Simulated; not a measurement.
Run report: MoS$_{2}$, band-structure calculation (part 2 of 2)

Continued. System: MoS$_{2}$ (Pm, 3 atoms in the cell). Method: DFT, HSE06, plane waves, PAW, no spin polarisation; cutoff 420 eV, 6×6×4 k-mesh, fixed occupations. The structure derives from a Materials Project entry. The geometry comes from this level: r2scan-rvv10 (a point of a series of strains). It belongs to a series of runs on one base structure; here: shear_xy strain +1.9%.

Geometry of the input (Å; fractional positions):
```
3.1710  0.0304  0.0000
-1.5591  2.7309  0.0000
0.0000  0.0000  6.8100
Mo -0.0011  0.0001  0.0000
S  0.3339  0.6666  0.2285
S  0.3339  0.6666  0.7715
```

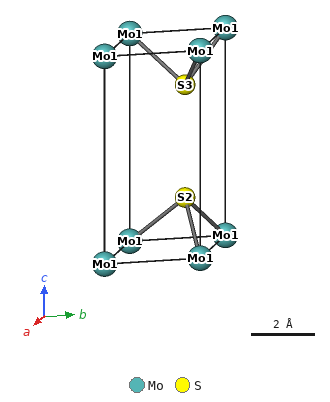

Fig. 1: The input geometry (ball-and-stick view of the cell of the calculation, seen slightly off an axis; atoms are numbered from 1 in the order of the input).

## Output, continued
```
--- Forces (eV/Å), atoms counted from 1 ---
  atom   1  Mo     0.01502627     0.00024681    -0.00000000
  atom   2  S     -0.00751950    -0.00012306    -0.38431407
  atom   3  S     -0.00751950    -0.00012306     0.38431407
  max |Σ_I F_I| component: 1.27e-5 eV/Å
--- Stress (GPa, compression-positive) ---
       -2.523481      -1.522760      -0.000000
       -1.522760      -2.471673      -0.000000
       -0.000000      -0.000000      -1.552580
  P = ⅓ Tr σ = -2.1826 GPa (-21.826 kbar)
--- Band table (eV; the first three rows and the last of 60) ---
  k-point 0: bands = ["-56.5707", "-29.3126", "-29.0639", "-29.0326", "-7.5136", "-5.9198", "1.6070", "5.1177", "5.3400", "6.5172", "6.6456", "6.8731", "7.8707", "11.7884", "11.9105", "11.9524", "12.1433"]
  k-point 1: bands = ["-56.5707", "-29.3126", "-29.0639", "-29.0326", "-7.4745", "-5.9908", "1.8270", "5.1211", "5.3435", "6.1083", "6.5161", "6.6454", "8.3946", "11.7610", "11.8843", "11.9903", "12.1797"]
  k-point 2: bands = ["-56.5707", "-29.3125", "-29.0639", "-29.0326", "-7.4320", "-6.0647", "2.0834", "5.1246", "5.3470", "5.5513", "6.5079", "6.6380", "8.6872", "11.7403", "11.8631", "12.0216", "12.2112"]
  k-point 59: bands = ["-56.5208", "-29.5170", "-29.2143", "-29.1780", "-5.2876", "-5.1700", "1.7722", "2.7476", "3.7628", "4.5226", "5.7486", "7.0112", "7.7175", "11.2387", "11.8756", "12.7344", "13.4701"]
```

## File bands.tsv
```
# k_distance	band_0	band_1	band_2	band_3	band_4	band_5	band_6	band_7	band_8	band_9	band_10	band_11	band_12	band_13	band_14	band_15	band_16
# fermi_ev = 8.687220
# lock_threshold_ev = 1e-6
# [0, 0, 0] at k_distance = 0.000000
# [0.5, 0, 0] at k_distance = 1.134614
# [0.3333333333, 0.3333333333, 0] at k_distance = 1.800666
# [0, 0, 0.5] at k_distance = 3.189652
# [0.5, 0, 0.5] at k_distance = 4.324265
# [0.3333333333, 0.3333333333, 0.5] at k_distance = 4.990318
# [0.333333, 0.328125, 0] at k_distance = 5.451792
# levels_relative_to = fermi_ev
# free_energy_ev = -6765.799145
# largest_residual_norms_ev = 3.724e-5 1.339e-4 1.129e-4 1.095e-4 2.968e-4 5.246e-4 6.616e-4 7.443e-4 7.449e-4 9.887e-4 1.133e-3 1.121e-3 9.408e-4 1.942e-3 1.890e-3 1.712e-3 1.209e-3
0.000000	-65.257939	-37.999805	-37.751110	-37.719780	-16.200813	-14.606972	-7.080267	-3.569540	-3.347208	-2.170068	-2.041643	-1.814121	-0.816544	3.101224	3.223288	3.265203	3.456108
1.134614	-65.212613	-38.206152	-37.907984	-37.822945	-14.126286	-13.871782	-7.048507	-5.743180	-5.293609	-3.887995	-2.332868	-1.498217	-1.424843	2.515476	3.011993	4.705513	5.022263
1.800666	-65.204345	-38.080206	-38.043640	-37.893147	-13.780257	-13.648617	-6.522309	-5.726903	-5.052309	-4.757604	-3.642763	-2.645789	-0.432751	1.764944	3.722540	3.784815	5.771964
3.189652	-65.257941	-37.999767	-37.751120	-37.719784	-16.119218	-14.751911	-6.603845	-3.562662	-3.340232	-3.135931	-2.179325	-2.049255	0.000000	3.053080	3.175835	3.334404	3.523992
4.324265	-65.212616	-38.206224	-37.907932	-37.822957	-14.054329	-13.953764	-6.953544	-5.900763	-4.957982	-3.907847	-3.030001	-1.449417	-1.095002	2.531444	3.156101	4.118803	4.875958
4.990318	-65.204347	-38.080254	-38.043656	-37.893088	-13.724350	-13.711716	-6.568204	-5.646858	-4.976229	-4.307062	-3.788555	-3.281595	-0.376032	1.771202	3.231193	4.228562	5.384712
5.451792	-65.204417	-38.080952	-38.042262	-37.893253	-13.782034	-13.650228	-6.519929	-5.727392	-5.053385	-4.754196	-3.640581	-2.646996	-0.432728	1.763705	3.723331	3.779482	5.773620
```

## File rho_z.tsv
```
# z_ang	rho[e/angstrom^3]
# format = dft-planar-average/11
# lattice	3.170958963	0.030441206	0.000000000
# lattice	-1.559116624	2.730910413	0.000000000
# lattice	0.000000000	0.000000000	6.810013648
# sites	3
# site	42	-0.003715830	0.000123278	0.000000000
# site	16	0.019433153	1.830692372	1.556242675
# site	16	0.019433153	1.830692372	5.253770973
0.000000	1.310578e0
0.141875	1.265711e0
0.283751	1.133783e0
0.425626	9.380955e-1
0.567501	7.358445e-1
0.709376	5.880492e-1
0.851252	5.190153e-1
0.993127	5.062297e-1
1.135002	5.060465e-1
1.276878	4.925427e-1
1.418753	4.659603e-1
1.560628	4.395664e-1
1.702503	4.220078e-1
1.844379	4.053890e-1
1.986254	3.732822e-1
2.128129	3.176734e-1
2.270005	2.469682e-1
2.411880	1.773079e-1
2.553755	1.204643e-1
2.695630	7.941958e-2
2.837506	5.175489e-2
2.979381	3.404072e-2
3.121256	2.337437e-2
3.263132	1.778054e-2
3.405007	1.602941e-2
3.546882	1.778054e-2
3.688757	2.337437e-2
3.830633	3.404072e-2
3.972508	5.175489e-2
4.114383	7.941958e-2
4.256259	1.204643e-1
4.398134	1.773079e-1
4.540009	2.469682e-1
4.681884	3.176734e-1
4.823760	3.732822e-1
4.965635	4.053890e-1
5.107510	4.220078e-1
5.249386	4.395664e-1
5.391261	4.659603e-1
5.533136	4.925427e-1
5.675011	5.060465e-1
5.816887	5.062297e-1
5.958762	5.190153e-1
6.100637	5.880492e-1
6.242513	7.358445e-1
6.384388	9.380955e-1
6.526263	1.133783e0
6.668138	1.265711e0
```

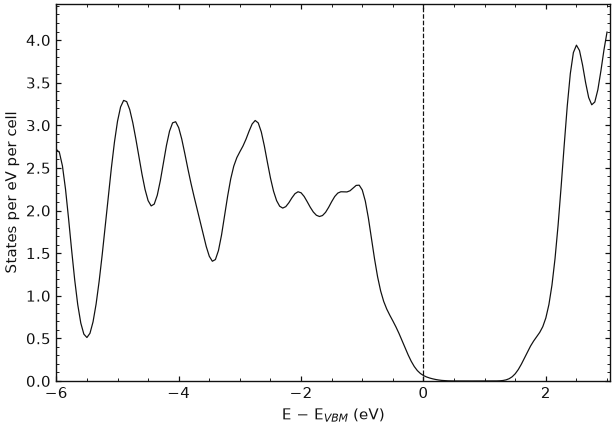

Fig. 2: Density of states (the curve is built from the levels of the k mesh with Gaussians 0.4 eV wide, which also blur the band edges), with energies from the valence-band top. There is a gap of 1.76 eV on the k-point mesh. Small ripples come from the finite k-point mesh.

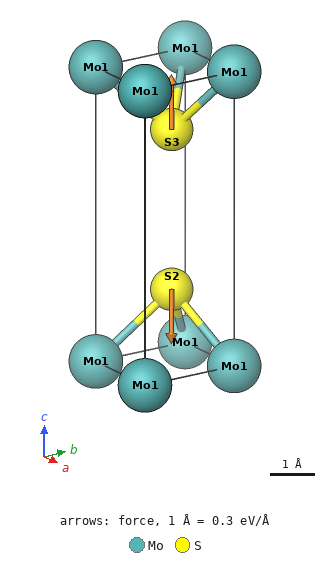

Fig. 3: Forces on the atoms as orange arrows (ball-and-stick view of the cell of the calculation, seen slightly off an axis; atoms are numbered from 1 in the order of the input); the smallest are left out. The largest act on S2, S3 (0.38 eV/Å). The geometry is not a stationary point of this energy.

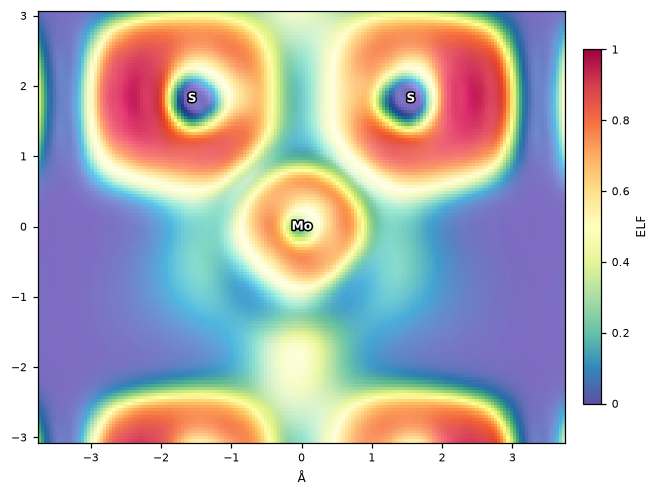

Fig. 4: Electron localisation function on the (101) plane of the conventional cell. Atoms in the plane: Mo and S. Mo–S (2.40 Å): the ELF is about 0.50 at the midpoint. The strong features right at Mo lie inside the PAW spheres (semicore, d or f shells) and say nothing about bonding. In a PAW calculation such maps are meaningful between the atoms, not at the nuclei.

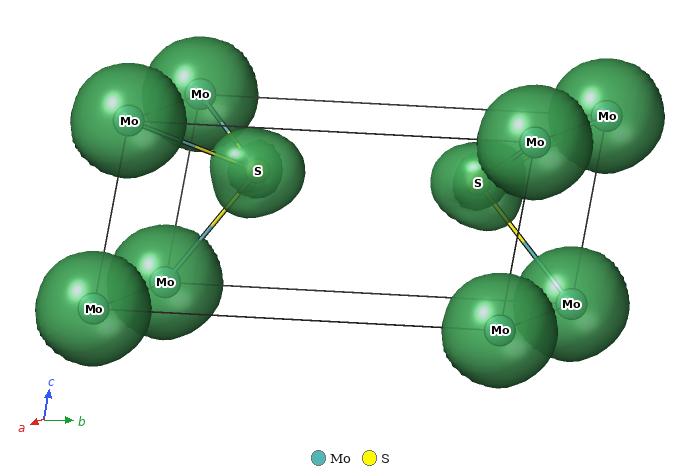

Fig. 5: Isosurface of the valence pseudo-density at 1 e/Å³ (green), seen slightly off an axis. Sticks mark near contacts. The outline is the cell set on symmetry axes. At this value the density breaks into separate islands; it holds about 45 % of the electrons treated as valence (semicore included). It is pinched off along the Mo–S (2.40 Å) contacts. On the grid the lowest density along these lines, outside the cores, is 0.63 e/Å³ (Mo–S, 2.40 Å).

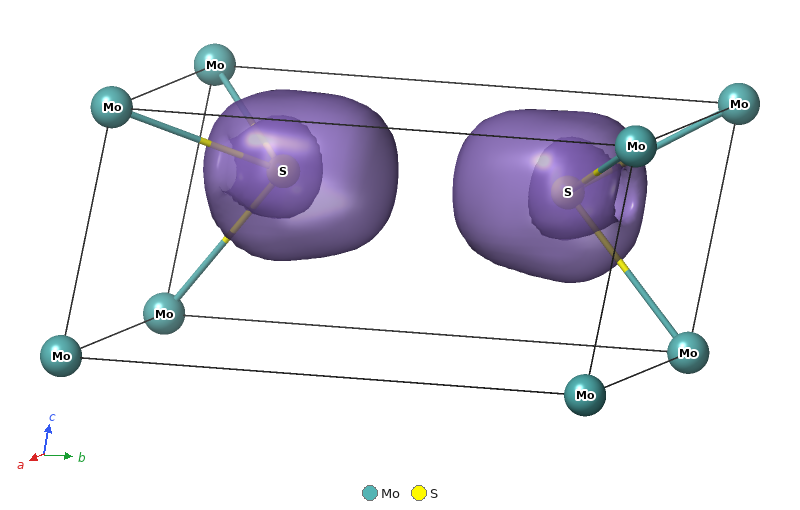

Fig. 6: Isosurface of the electron localisation function at 0.75 (purple), seen slightly off an axis. Only the valence region is drawn (cores and ρ < 0.01 e/Å³ removed). Sticks mark near contacts. The outline is the cell set on symmetry axes. Values along some short contacts: Mo–S (2.40 Å): the ELF is about 0.50 at the midpoint.

Run time: the HSE06 single point behind this (3 atoms in its input) needed 30 s of wall time on 4 threads of Intel Xeon 6975P-C (Granite Rapids), with a peak memory of 2 GiB. Launch command: `dft run input.yaml --threads 4 --pin off --max-ram 4608MiB --backend cpu --events-out ev --progress --plain --runs-dir out`. The host was shared with other jobs. The program was a development build.
